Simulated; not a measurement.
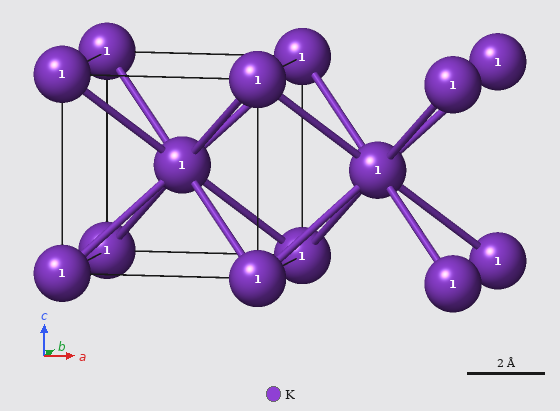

Reference structure: a symmetric starting cell of K. A ball-and-stick model of the conventional cell (2 times the calculation's cell), repeated 2 × 1 × 1 with one cell outlined, seen slightly off an axis. Lengths and directions refer to the drawn axes.

Computed with an electronic-structure code, DFT PBEsol, scalar-relativistic, plane waves, PAW. Settings: plane-wave cutoff 420 eV; k-point mesh 12 × 12 × 12; occupations gaussian; smearing width 0.1 eV; no spin polarisation.

The variant: All lengths are scaled by −2.5 % (volume −7.2 %), the atoms keeping their fractional coordinates. No relaxation follows. The starting cell wasn't computed here and needn't be at equilibrium, so the pressure needn't be due to the change alone.

What does the calculation give for the changed structure?

Answer. Among the bonded contacts that change: K–K 4.535 → 4.423 Å. The space group stays Im-3m (No. 229). The pressure is 0.3 GPa (not all of it need come from the change, since the unchanged cell can be under pressure at this level too). All forces vanish by symmetry.

The changed structure in the same view:

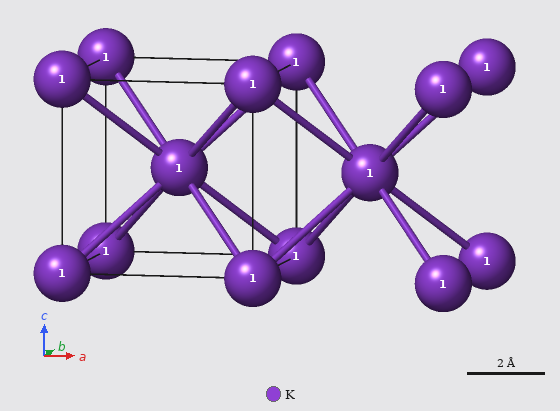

Cost: the PBEsol single point behind this took 5.3 s of wall time on one thread (processor not recorded). Command: `dft run input.yaml --threads 1 --pin off --max-ram 1331MiB --backend cpu --events-out ev --progress --plain --runs-dir out`. The program was a development build.
